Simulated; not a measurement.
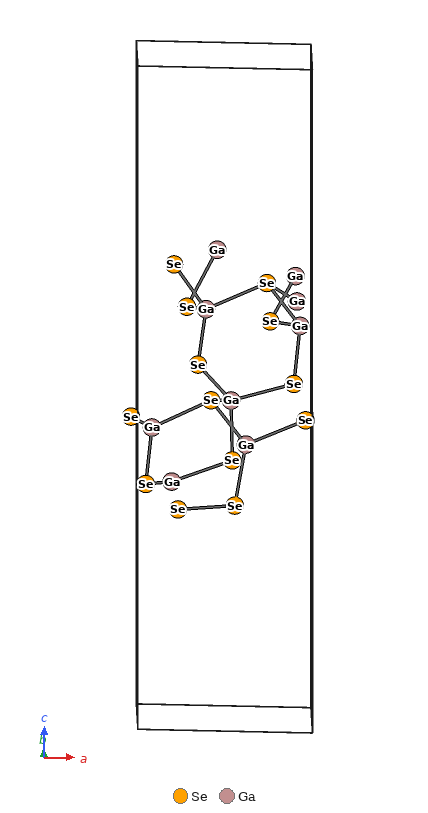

Structure drawing (ball-and-stick), viewed from the side at a slight tilt. The simulation cell is drawn as a box.

Ga₂Se₃, a = 6.77 Å, b = 6.89 Å, c = 25.68 Å, α = 90.00°, β = 90.00°, γ = 99.07°.

Calculation details: DFT PBE, scalar-relativistic, plane waves, PAW; an energy cutoff of 420 eV, a 4×4×1 sampling of the Brillouin zone, Gaussian smearing of 0.05 eV, no spin polarisation.

Question: Metal or not?

Answer: A semiconductor at this level, with a gap of 0.44 eV on the k-mesh (the true edges may lie between mesh points, so the gap can be somewhat smaller).

The structure comes from a structure based on an entry of the Crystallography Open Database, from which, or from its relaxed cell, a slab was cut. The atoms were relaxed in a fixed cell with DFT PBE, scalar-relativistic, plane waves, PAW.

Cost: the PBE relaxation behind this (20 atoms in its input) took 44 min (wall time) on 2 threads of Arm Neoverse V2, with a peak memory of 3.1 GiB. The host was shared, so the time is rough. The program was a development build.
